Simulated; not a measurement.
**Geometry relaxation of ZrS$_{2}$ (part 2 of 2)**

The same run, continued: ZrS$_{2}$ (slab, 3 atoms in the cell); DFT PBE+D3(BJ), scalar-relativistic, plane waves, PAW, no spin polarisation; cutoff 420 eV, 12×12×1 k-mesh, Gaussian smearing of 0.02 eV. The structure derives from an entry of the Crystallography Open Database. It belongs to a series of runs on one base structure; here: one layer taken out of the bulk.

Geometry of the input (Å; fractional positions):
```
3.6350  0.0000  0.0000
-1.8175  3.1480  0.0000
0.0000  0.0000  31.8428
S  0.6667  0.3333  0.4541
Zr 0.0000  0.0000  0.5000
S  0.3333  0.6667  0.5459
```

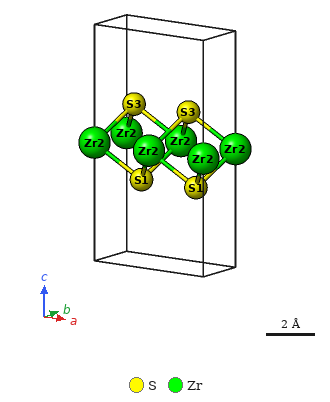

*The geometry at step 2 of the log (ball-and-stick view of the 2 × 1 repeat of the cell, with the vacuum cut short, seen slightly off an axis; atoms are numbered from 1 in the order of the input).*

**Output, continued**
```
Crystal: 3 atoms, lattice volume = 367.505 Å³
Basis set: ecut = 420 eV, 7091 PW (Γ), exchange–correlation on 50×50×432 points (8 copies of the dense FFT grid, shifted against one another)
iter 1 solved again at ethr=5.67e-7 eV; its pass at ethr=3.10e-3 eV (dr2=1.36e-4 eV) is discarded
SCF iter   1: F=—  HF=-5993.374640 eV  |F-HF|=—  |Δ(HF+E_count)|=         —  Δρ=1.29e-4  dr2=1.51e-4  ethr=5.67e-7  ⟨swp⟩=3.6  Hψ=2853  notcnv=0
preconditioner: auto → none  [insulator: Δε(μ)=1.113 eV  Ē_g=7.764 eV  σ=0.020 eV  W_gap=1.00  n_scr=16 (ndim 8)  ℏωp=7.7 eV  f_vac=0.786  D(μ)=0.00/eV (n_scr^D=0)  ε∞_Penn≈2.0]
SCF iter   2: F=—  HF=-5993.374649 eV  |F-HF|=—  |Δ(HF+E_count)|=   8.78e-6  Δρ=1.23e-4  dr2=2.06e-4  ethr=5.67e-7  ⟨swp⟩=3.1  Hψ=571  notcnv=0
SCF iter   3: F=—  HF=-5993.374608 eV  |F-HF|=—  |Δ(HF+E_count)|=   4.12e-5  Δρ=4.33e-5  dr2=7.97e-6  ethr=5.67e-7  ⟨swp⟩=2.7  Hψ=468  notcnv=0
SCF iter   4: F=—  HF=-5993.374750 eV  |F-HF|=—  |Δ(HF+E_count)|=   1.42e-4  Δρ=9.20e-6  dr2=1.97e-7  ethr=3.32e-8  ⟨swp⟩=3.5  Hψ=628  notcnv=0
SCF iter   5: F=-5993.374750 eV  HF=-5993.374750 eV  |F-HF|=1.69e-8  |Δ(HF+E_count)|=   2.01e-8  Δρ=2.06e-6  dr2=2.58e-8  ethr=3.05e-10  ⟨swp⟩=16.8  Hψ=3233  notcnv=0
SCF 3 converged in 5 iterations: F = -5993.374750 eV  dr2 = 2.58e-8
relax step   3: F+E_penalty+E_count = -5993.37474983 eV  Δ(F+E_penalty+E_count) = -3.352e-5 eV  max|allowed force component| = 1.967e-2 eV/Å  Δτ_max = 0.0065 Å  P = -0.015 N/m  Ω = 367.505 Å³  energy of the carried Pulay correction = -6.109e-5 eV  fix = [c, alpha, beta]  reactions: c -0.000 N/m  (5 SCF iters, dr2 threshold 7.32e-8 eV, accepted)
Crystal: 3 atoms, lattice volume = 367.020 Å³
iter 1 solved again at ethr=6.89e-8 eV; its pass at ethr=3.10e-3 eV (dr2=1.65e-5 eV) is discarded
SCF iter   1: F=—  HF=-5993.374762 eV  |F-HF|=—  |Δ(HF+E_count)|=         —  Δρ=5.33e-5  dr2=1.76e-5  ethr=6.89e-8  ⟨swp⟩=4.7  Hψ=2965  notcnv=0
preconditioner: auto → none  [insulator: Δε(μ)=1.105 eV  Ē_g=7.768 eV  σ=0.020 eV  W_gap=1.00  n_scr=16 (ndim 8)  ℏωp=7.8 eV  f_vac=0.785  D(μ)=0.00/eV (n_scr^D=0)  ε∞_Penn≈2.0]
SCF iter   2: F=—  HF=-5993.374826 eV  |F-HF|=—  |Δ(HF+E_count)|=   6.37e-5  Δρ=3.75e-5  dr2=1.62e-5  ethr=6.89e-8  ⟨swp⟩=2.8  Hψ=555  notcnv=0
SCF iter   3: F=—  HF=-5993.374823 eV  |F-HF|=—  |Δ(HF+E_count)|=   2.69e-6  Δρ=1.99e-5  dr2=2.49e-6  ethr=6.73e-8  ⟨swp⟩=2.7  Hψ=458  notcnv=0
SCF iter   4: F=—  HF=-5993.374823 eV  |F-HF|=—  |Δ(HF+E_count)|=   4.04e-7  Δρ=6.93e-6  dr2=1.96e-7  ethr=1.04e-8  ⟨swp⟩=2.9  Hψ=520  notcnv=0
SCF iter   5: F=-5993.374823 eV  HF=-5993.374823 eV  |F-HF|=2.17e-10  |Δ(HF+E_count)|=   4.16e-9  Δρ=1.43e-6  dr2=5.05e-9  ethr=1.01e-10  ⟨swp⟩=13.8  Hψ=3292  notcnv=0
SCF 4 converged in 5 iterations: F = -5993.374823 eV  dr2 = 5.05e-9
relax step   4: F+E_penalty+E_count = -5993.37482302 eV  Δ(F+E_penalty+E_count) = -7.319e-5 eV  max|allowed force component| = 4.052e-5 eV/Å  Δτ_max = 0.0029 Å  P = -0.000 N/m  Ω = 367.020 Å³  energy of the carried Pulay correction = -5.163e-5 eV  fix = [c, alpha, beta]  reactions: c -0.000 N/m  (5 SCF iters, dr2 threshold 2.42e-8 eV, accepted)
Initial wavefunctions: pseudopotential atomic-orbital guess (no wavefunctions were taken with the density)
iter 1 solved again at ethr=5.01e-8 eV; its pass at ethr=3.10e-3 eV (dr2=1.20e-5 eV) is discarded
SCF iter   1: F=—  HF=-5993.374713 eV  |F-HF|=—  |Δ(HF+E_count)|=         —  Δρ=4.62e-6  dr2=9.87e-9  ethr=5.01e-8  ⟨swp⟩=6.4  Hψ=4461  notcnv=0
preconditioner: auto → none  [insulator: Δε(μ)=1.104 eV  Ē_g=7.767 eV  σ=0.020 eV  W_gap=1.00  n_scr=16 (ndim 8)  ℏωp=7.8 eV  f_vac=0.785  D(μ)=0.00/eV (n_scr^D=0)  ε∞_Penn≈2.0]
SCF iter   2: F=—  HF=-5993.374871 eV  |F-HF|=—  |Δ(HF+E_count)|=   1.58e-4  Δρ=2.33e-6  dr2=4.98e-9  ethr=4.11e-11  ⟨swp⟩=4.3  Hψ=868  notcnv=0
SCF iter   3: F=—  HF=-5993.374876 eV  |F-HF|=—  |Δ(HF+E_count)|=   5.20e-6  Δρ=1.24e-6  dr2=8.35e-9  ethr=2.07e-11  ⟨swp⟩=3.5  Hψ=621  notcnv=0
SCF iter   4: F=—  HF=-5993.374878 eV  |F-HF|=—  |Δ(HF+E_count)|=   2.32e-6  Δρ=1.85e-7  dr2=5.83e-11  ethr=2.07e-11  ⟨swp⟩=2.4  Hψ=443  notcnv=0
SCF iter   5: F=—  HF=-5993.374878 eV  |F-HF|=—  |Δ(HF+E_count)|=   1.88e-7  Δρ=6.76e-8  dr2=1.10e-11  ethr=1.00e-12  ⟨swp⟩=3.2  Hψ=655  notcnv=0
SCF iter   6: F=-5993.374878 eV  HF=-5993.374878 eV  |F-HF|=4.06e-9  |Δ(HF+E_count)|=   1.51e-8  Δρ=2.82e-8  dr2=1.19e-12  ethr=1.00e-12  ⟨swp⟩=10.6  Hψ=2065  notcnv=0
SCF 5 converged in 6 iterations: F = -5993.374878 eV  dr2 = 1.19e-12
relax step   5: F+E_penalty+E_count = -5993.37487847 eV  Δ(F+E_penalty+E_count) = -5.546e-5 eV  max|allowed force component| = 1.308e-5 eV/Å  Δτ_max = 0.0000 Å  P = +0.000 N/m  Ω = 367.020 Å³  fix = [c, alpha, beta]  reactions: c +0.000 N/m  stress off target by 1.51e-4 N/m on what of the cell is left free  SCF on the basis re-selected at this cell (its energy is not comparable with the rows above)  (6 SCF iters)
basis re-selected at this cell: Δ(F+E_penalty+E_count) = -5.546e-5 eV, ΔP = +0.000 N/m vs the last step (what re-selecting the basis moved, of the pressure what is left beyond the Pulay correction that the steps carried, after the strain that the cell walked since its last selection, with what the two solves' SCF thresholds leave and, on support functions, any second-order correction that the steps lacked; it is no measure of the basis error at this ecutwfc). This SCF's stress stands 1.51e-4 N/m from its target on what of the cell is left free (relax.cell.stress_2d_tol is 2.00e-2 N/m) and its largest allowed force component is 1.31e-5 eV/Å (relax.f_tol is 5.00e-3 eV/Å): within both
SCF converged after 6 iterations
Free energy (F): -5993.374878 eV
Harris-Foulkes:  -5993.374878 eV  (|F-HF|=4.06e-9)
Internal energy: -5993.374878 eV  (E = F + TS)
E sigma→0 (E₀):  -5993.374878 eV
Fermi energy:    -5.851323 eV
--- Per-component energies (eV) ---
  E_band       = -485.137465
  E_kinetic    = 546.667906
  E_local      = -30900.728486  (includes V_loc(G=0)·N_el)
  E_nonlocal   = 134.566299
  E_hartree    = 15095.194325
  E_xc         = -356.796036
  E_vxc        = -366.833220  (∫ρ·V_xc dr)
  E_paw        = -4153.830590  (= ΣΔE_a)
  E_vpaw       = -89.198617  (= ΣTr[D̂ρ^β])
  E_aug_tail   = 0.000027  (compensation charges beyond the density's cutoff)
  E_ewald      = 13642.288404
  E_disp       = -0.736728  (pairwise vdW)
  E_smearing   = -0.000000  (= −TS)
  E_closure    = 0.000000  (closes the sum)
  Σ components = -5993.374878   (vs F -5993.374878, Δ=0.00e0)
--- Forces (eV/Å), atoms counted from 1 ---
  atom   1  S      0.00000000     0.00000000     0.00001308
  atom   2  Zr     0.00000000    -0.00000000     0.00000000
  atom   3  S      0.00000000    -0.00000000    -0.00001308
  max |Σ_I F_I| component: 3.70e-17 eV/Å
--- 2D stress c σ (N/m, compression-positive) ---
        0.000151       0.000000      -0.000000
        0.000000       0.000151       0.000000
       -0.000000       0.000000       0.000000
  P = ½ c Tr σ = 0.0002 N/m
--- Band table (eV; the first three rows and the last of 19) ---
  k-point 0: bands = ["-55.2558", "-33.3231", "-33.1659", "-33.1659", "-18.8491", "-17.6938", "-10.1776", "-9.0191", "-9.0191", "-7.2882", "-6.4033", "-6.4033", "-4.7209", "-4.7209", "-3.8302", "-1.1781"]
  k-point 1: bands = ["-55.2544", "-33.3190", "-33.1849", "-33.1699", "-18.7768", "-17.7041", "-10.0871", "-9.1779", "-8.9761", "-7.1160", "-6.8757", "-6.6087", "-4.6525", "-4.4702", "-3.7293", "-1.5368"]
  k-point 2: bands = ["-55.2507", "-33.3079", "-33.2361", "-33.1810", "-18.5759", "-17.7308", "-9.8445", "-9.4453", "-8.8714", "-7.8117", "-6.9769", "-6.8640", "-4.7213", "-3.9828", "-3.4653", "-1.9140"]
  k-point 18: bands = ["-55.2328", "-33.3551", "-33.3551", "-33.2537", "-17.6676", "-17.6676", "-9.6588", "-9.6588", "-9.5155", "-8.2464", "-8.2464", "-7.9886", "-3.9620", "-3.2335", "-3.2335", "-1.0533"]
--- Relaxed structure (4 steps of the walk, 4 accepted, 1 SCFs on fresh bases) ---
  F+E_penalty+E_count = -5993.37487847 eV   max|allowed force component| = 1.308e-5 eV/Å   (the final SCF, on the basis selected at the relaxed cell)
  cell:  # Å, volume = 367.0196 Å³
    - [3.6481572914932014, -1.0455001328653034e-33, 1.0069801494672588e-97]
    - [-1.8240786457466007, 3.1593968914345445, -1.3506393190639014e-97]
    - [8.821158556266988e-97, -8.569076402635799e-97, 31.842817533]
  atoms:
    - { symbol: S, position: [0.6666666666666665, 0.3333333333333333, 0.4541869485920312] }
    - { symbol: Zr, position: [-9.099762294676242e-35, -2.442915456115003e-36, 0.5] }
    - { symbol: S, position: [0.3333333333333333, 0.6666666666666666, 0.5458130514079688] }
```

**Trajectory as extended XYZ (Å, eV, eV/Å), 5 frames, from step=1 to step=5**
```
3
Lattice="3.6350 0.0000 0.0000 -1.8175 3.1480 0.0000 0.0000 0.0000 31.8428" Properties=species:S:1:pos:R:3:forces:R:3 step=1 energy=-5993.37380
S     1.8175    1.0493   14.4607    0.0000   0.0000  -0.0486
Zr    0.0000    0.0000   15.9214    0.0000   0.0000   0.0000
S     0.0000    2.0987   17.3821    0.0000   0.0000   0.0486
3
Lattice="3.6469 0.0000 0.0000 -1.8234 3.1583 0.0000 0.0000 0.0000 31.8428" Properties=species:S:1:pos:R:3:forces:R:3 step=2 energy=-5993.37472
S     1.8234    1.0528   14.4590    0.0000   0.0000   0.0342
Zr    0.0000    0.0000   15.9214    0.0000   0.0000   0.0000
S     0.0000    2.1055   17.3838    0.0000   0.0000  -0.0342
3
Lattice="3.6506 0.0000 0.0000 -1.8253 3.1615 0.0000 0.0000 0.0000 31.8428" Properties=species:S:1:pos:R:3:forces:R:3 step=3 energy=-5993.37475
S     1.8253    1.0538   14.4655    0.0000   0.0000  -0.0197
Zr    0.0000    0.0000   15.9214    0.0000   0.0000   0.0000
S     0.0000    2.1077   17.3774    0.0000   0.0000   0.0197
3
Lattice="3.6482 0.0000 0.0000 -1.8241 3.1594 0.0000 0.0000 0.0000 31.8428" Properties=species:S:1:pos:R:3:forces:R:3 step=4 energy=-5993.37482
S     1.8241    1.0531   14.4626    0.0000   0.0000   0.0000
Zr    0.0000    0.0000   15.9214    0.0000   0.0000   0.0000
S     0.0000    2.1063   17.3802    0.0000   0.0000   0.0000
3
Lattice="3.6482 0.0000 0.0000 -1.8241 3.1594 0.0000 0.0000 0.0000 31.8428" Properties=species:S:1:pos:R:3:forces:R:3 step=5 energy=-5993.37488
S     1.8241    1.0531   14.4626    0.0000   0.0000   0.0000
Zr    0.0000    0.0000   15.9214    0.0000   0.0000   0.0000
S     0.0000    2.1063   17.3802    0.0000   0.0000   0.0000
```

**Results in brief**

- outcome: converged
- electrons treated: 24
- free energy: −5993.3749 eV
- vacuum level above the Fermi level, top face: 5.85 eV
- vacuum level above the Fermi level, bottom face: 5.85 eV
- Fermi energy: −5.851 eV
- gap on the k-point mesh: 1.10 eV
- final volume: 367.02 Å³
- vacuum level above the Fermi level (upper face): 5.85 eV
- largest force (length of the vector) at the end: under 0.001 eV/Å
- hardware: 2 threads of Intel Xeon @ 2.50GHz (Skylake/Cascade Lake), 32 GiB of memory available, shared host
- wall time: 27 s (CPU time 53 s)
- peak memory: 0.66 GiB
